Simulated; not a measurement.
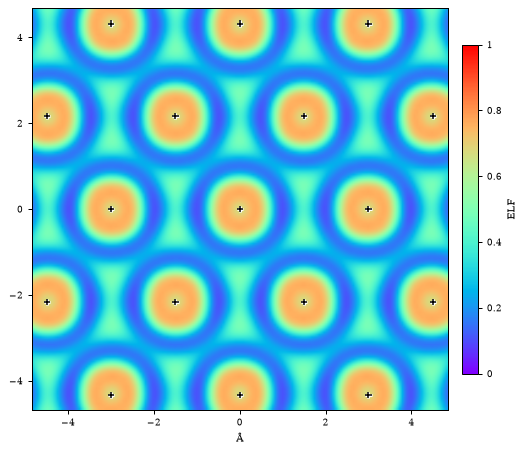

The ELF on a plane through atoms (crosses mark nuclei in the plane).

These are results of DFT PBE, scalar-relativistic, plane waves, PAW, not measurements.

Candidates:
A. Zr₈S₁₇ (cell with a defect), a = 9.30 Å, b = 9.30 Å, c = 9.75 Å, α = 116.71°, β = 116.71°, γ = 93.27°. 
B. V, a = 3.00 Å, b = 3.00 Å, c = 3.12 Å, α = 90.00°, β = 90.00°, γ = 90.00°. Space group I4/mmm; changed on purpose from its base cell (strain along c alone, the other axes held, atoms relaxed: +4.0 %); computed pressure about −7 GPa in this cell; computed without spin polarisation.
C. InP, a = 4.21 Å, b = 4.21 Å, c = 5.69 Å, α = 90.00°, β = 90.00°, γ = 90.00°. Space group I-4m2; changed on purpose from its base cell (strain +0.015 along x and y, -0.030 along z, atoms carried along); computed pressure about 3 GPa in this cell.

**Which system is this?**

Candidate B: V on the (011̄) plane of the conventional cell, which holds V. V–V (2.63 Å): the ELF is about 0.25 at the midpoint: no localised pair shows between them.

Wall time of the runs: PBE single point (2 runs, 2 atoms), 6.2 to 18 s each on one thread of Arm Neoverse V1; PBE relaxation (25 atoms), 2 min on 4 threads of AMD EPYC 9R14 (Zen 4). The times give a sense of scale, and aren't a controlled comparison. The hosts were shared with other jobs. The program was a development build.
